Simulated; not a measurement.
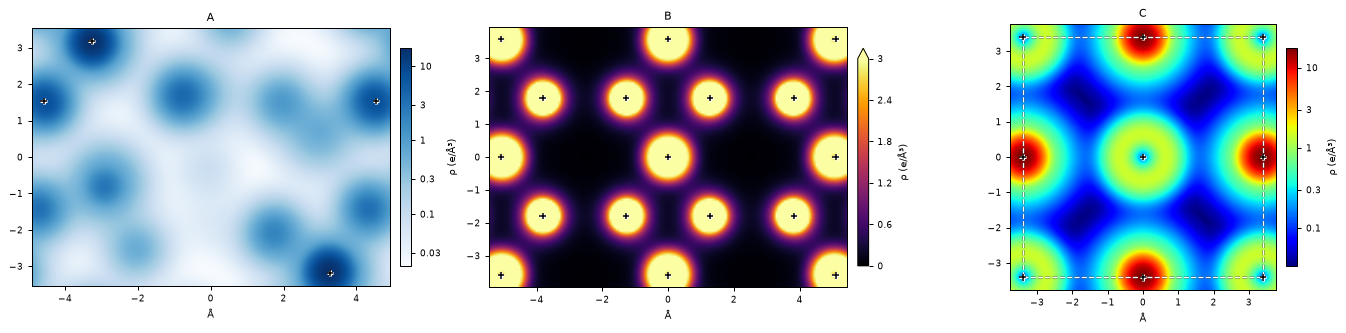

The valence pseudo-density of 3 systems, each on a plane through atoms (crosses mark nuclei in the plane).

The calculation used an electronic-structure code, Kohn-Sham DFT of a periodic cell, PBEsol, built-in PAW.

System 1: ZrO2, the (101) plane of the conventional cell. Space group Fm-3m; a structure from a database of computed crystals, not necessarily the ambient phase; computed pressure about −4 GPa in this cell.

```
CELL_PARAMETERS angstrom
5.09015 0.00000 0.00000
0.00000 5.09015 0.00000
0.00000 0.00000 5.09015
ATOMIC_POSITIONS crystal
Zr 0.00000 0.00000 0.00000
Zr 0.50000 0.50000 0.00000
Zr 0.50000 0.00000 0.50000
Zr 0.00000 0.50000 0.50000
O 0.75000 0.25000 0.25000
O 0.25000 0.75000 0.25000
O 0.25000 0.25000 0.75000
O 0.75000 0.75000 0.75000
O 0.25000 0.25000 0.25000
O 0.75000 0.75000 0.25000
O 0.75000 0.25000 0.75000
O 0.25000 0.75000 0.75000
```

System 2: BaTe, the (100) plane of the conventional cell. Space group Fm-3m.

```xyz
8
Lattice="6.8200 0.0000 0.0000 0.0000 6.8200 0.0000 0.0000 0.0000 6.8200" Properties=species:S:1:pos:R:3 pbc="T T T"
Ba    0.0000    0.0000    0.0000
Ba    3.4100    3.4100    0.0000
Ba    3.4100    0.0000    3.4100
Ba    0.0000    3.4100    3.4100
Te    3.4100    0.0000    0.0000
Te    0.0000    3.4100    0.0000
Te    0.0000    0.0000    3.4100
Te    3.4100    3.4100    3.4100
```

System 3: TeO2, the (111) plane of the conventional cell. Space group P4₁2₁2; not relaxed (largest force 1.4 eV/Å); computed pressure about −6 GPa in this cell.

```cif
data_structure
_symmetry_space_group_name_H-M 'P 1'
_symmetry_Int_Tables_number 1
_cell_length_a 4.8591
_cell_length_b 4.8591
_cell_length_c 7.7264
_cell_angle_alpha 90.000
_cell_angle_beta 90.000
_cell_angle_gamma 90.000
_cell_volume 182.43
loop_
_atom_site_label
_atom_site_type_symbol
_atom_site_fract_x
_atom_site_fract_y
_atom_site_fract_z
_atom_site_occupancy
Te1 Te 0.52000 0.48000 0.75000 1
Te2 Te 0.98000 0.98000 0.50000 1
Te3 Te 0.48000 0.52000 0.25000 1
Te4 Te 0.02000 0.02000 0.00000 1
O1 O 0.26800 0.14200 0.81800 1
O2 O 0.35800 0.76800 0.06800 1
O3 O 0.73200 0.85800 0.31800 1
O4 O 0.64200 0.23200 0.56800 1
O5 O 0.76800 0.35800 0.93200 1
O6 O 0.85800 0.73200 0.68200 1
O7 O 0.23200 0.64200 0.43200 1
O8 O 0.14200 0.26800 0.18200 1
```

Which map belongs to which system?

Panel A is system 3, TeO2: the plane holds Te and O. Te–O (2.11 Å): ρ at the midpoint is about 0.64 e/Å³. Panel B is system 1, ZrO2: the plane holds Zr and O. Zr–O (2.20 Å): ρ is about 0.53 e/Å³ halfway. Panel C is system 2, BaTe: the plane holds Ba and Te. Ba–Te (3.41 Å): ρ is about 0.15 e/Å³ halfway.

Wall-clock times: PBEsol band structure (3 atoms), 3.4 s on one thread; PBEsol single point (2 runs, 2 to 12 atoms), 2.6 to 15 s each on 1 to 4 threads. They ran on Arm Neoverse V1 or Intel Xeon at 2.3 GHz. Launch command of the longest: `dft run input.yaml --threads 4 --pin off --max-ram 11264MiB --backend cpu --events-out ev --progress --plain --runs-dir out`. The times give a sense of scale, and aren't a controlled comparison. The hosts were shared, so the times are rough. The program was a development build.
